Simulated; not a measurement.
Li

```
Li
1.0
     0.00000    3.43145    0.00000
     3.39713    0.00000   -3.43145
    -3.46576    0.00000   -3.43145
Li
4
Direct
  0.00000 0.50000 0.50000
  0.00000 0.00000 0.00000
  0.50000 0.00000 0.50000
  0.50000 0.50000 0.00000
```

Space group Fmmm (the run itself found C2/m).

Level of theory: DFT PBEsol, scalar-relativistic, plane waves, PAW.

In a PAW calculation such maps are meaningful between the atoms, not at the nuclei.

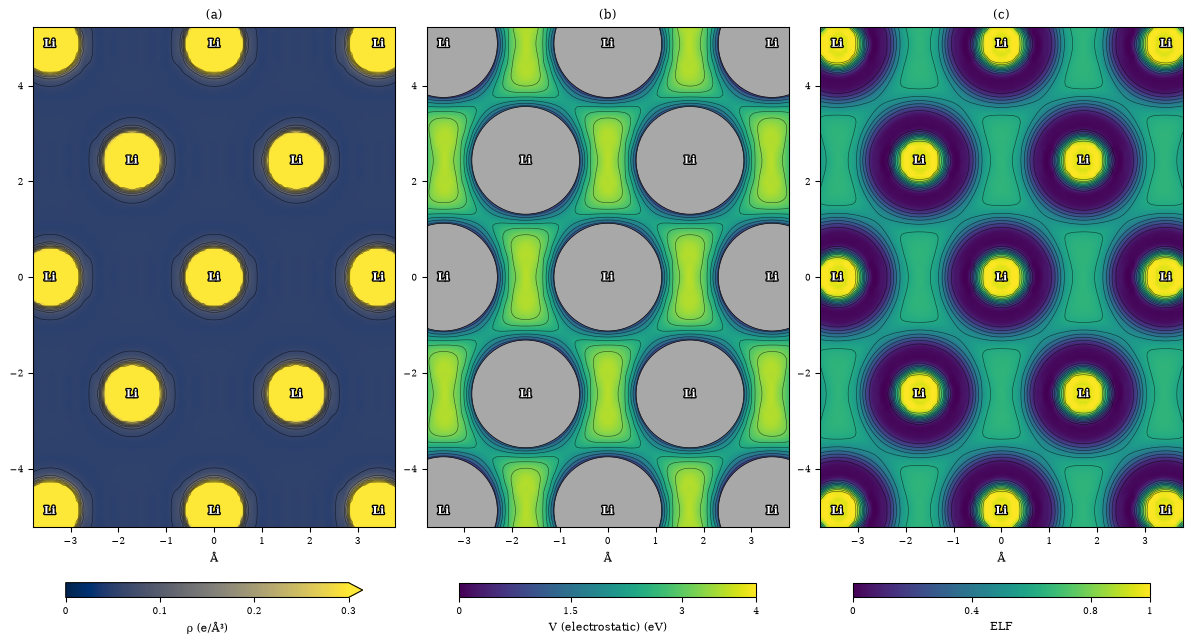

Figure 1. (a) valence electron density; (b) electrostatic potential energy of an electron; (c) ELF on the (010) plane of the conventional cell. Grey discs cover the atomic cores in the potential map.

Question: Describe what can be read from this map.

Answer: Atoms in the plane: Li. Li–Li (2.98 Å): ρ at the midpoint is about 0.05 e/Å³; the ELF reaches about 0.50 near the midpoint. Between the atoms the lowest density in this plane is 0.05 e/Å³. The features right at Li lie inside the PAW spheres, where the map follows smoothed inner orbitals and isn't to be read closely. Outside the cores the potential energy rises away from the atoms and is highest about 1.7 Å from the nearest atoms; its zero is arbitrary.

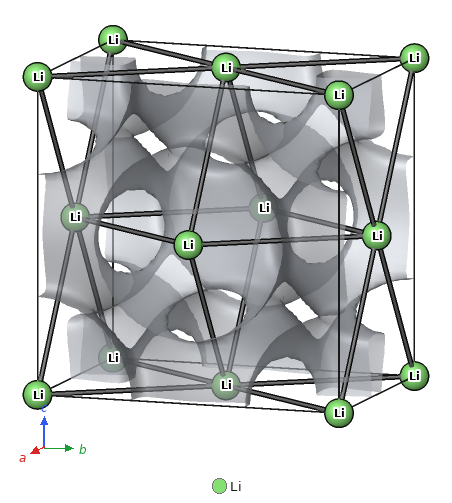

Figure 2. Isosurface of the ELF at 0.6 (grey), seen slightly off an axis. Only the valence region is drawn (cores and ρ < 0.01 e/Å³ removed). Sticks mark near contacts.

Question: Describe the localisation domains.

Answer: At this value the surface marks out one network that runs through the whole crystal, counted in one cell of 4 atoms. Any copies at cell faces, edges or corners count once. There are no localised bonds or lone pairs at this value. Profiles from the grid: Li–Li (2.96 Å): the ELF reaches about 0.50 near the midpoint.

Question: Does the calculation give a band gap?

Answer: It is gapless in this calculation (a metal or semimetal).

The PBEsol single point behind this (2 atoms in its input) needed 23 s on one thread of Arm Neoverse V1, with a peak memory of 0.61 GiB. Launch command: `dft run input.yaml --threads 1 --pin off --max-ram 2560MiB --backend cpu --events-out ev --progress --plain --runs-dir out`. The host was shared, and the program was a development build.
